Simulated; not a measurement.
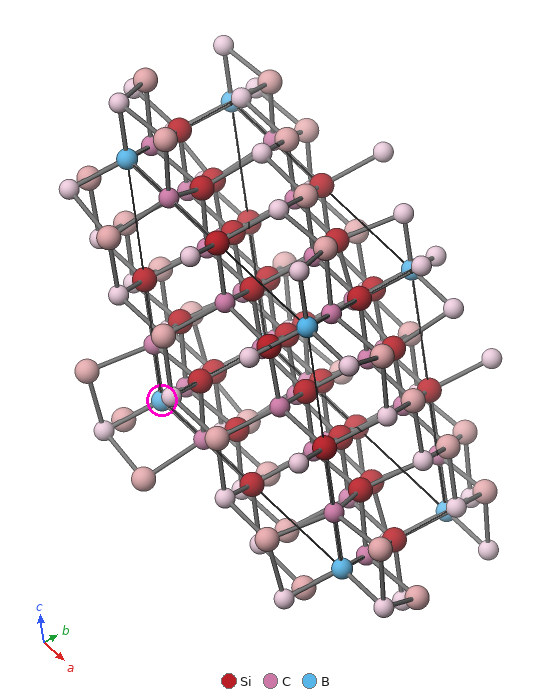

The figure gives a ball-and-stick picture of the atoms, viewed slightly off an axis. Thin lines show the simulation cell, with boundary atoms drawn in all their periodic places. Bonded neighbours in the next cells are drawn too, in fainter colours.

Cell parameters: a = 7.586 Å, b = 7.586 Å, c = 7.586 Å, α = 109.47°, β = 109.47°, γ = 109.47°.

The composition is Si$_{16}$BC$_{16}$.

### What does the coordination shell of Si look like?

Each Si has four C in a distorted tetrahedral arrangement at about 1.9 to 2.0 Å.

### Is the bonded network molecular, chain-like, layered or three-dimensional?

The bonds build a three-dimensional framework.

Source of the structure: a structure listed in the Materials Project, repeated into a supercell with a point defect put in. Later steps of the study changed the cell or its atoms. The program was used for an electronic-structure calculation on it.

Cost: the PBE path search behind this (33 atoms in its input) took 5.6 min on 4 threads of Arm Neoverse V1, with a peak memory of 1.4 GiB. The host was shared with other jobs. The program was a development build.
